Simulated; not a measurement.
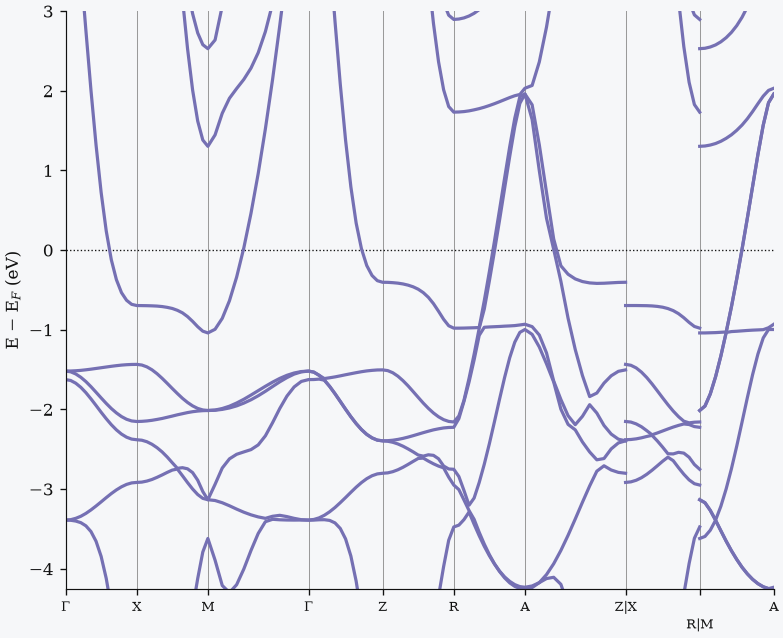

What does this figure show?

Band structure of NiAl, space group P4/mmm, 2 atoms in the cell (a = 2.881 Å, c = 2.766 Å (tetragonal axes)). Method: PBEsol, built-in PAW, collinear spin, ferromagnetic start that ends with little or no moment, no spin-orbit coupling, 8×8×8 k mesh, 420 eV cutoff, Fermi-Dirac smearing of 0.05 eV. Energies are counted from the Fermi level.

A metal: 2 bands cross the Fermi level along this path. Bands cross the Fermi level on Γ–X, M–Γ, Γ–Z, R–A, A–Z and M–A, and not on X–M, Z–R and X–R.

The PAW data sets were made with another functional. The k mesh is thin for a metal, so its Fermi level is uncertain. The cell is under a strain of −4 % (uniaxial). The cell is at 4 GPa in this functional.

Timing: the PBEsol band structure behind this (2 atoms in its input) took 5.1 s of wall time on 2 threads of Arm Neoverse V2, with a peak memory of 0.31 GiB. The host was shared, and the program was a development build.
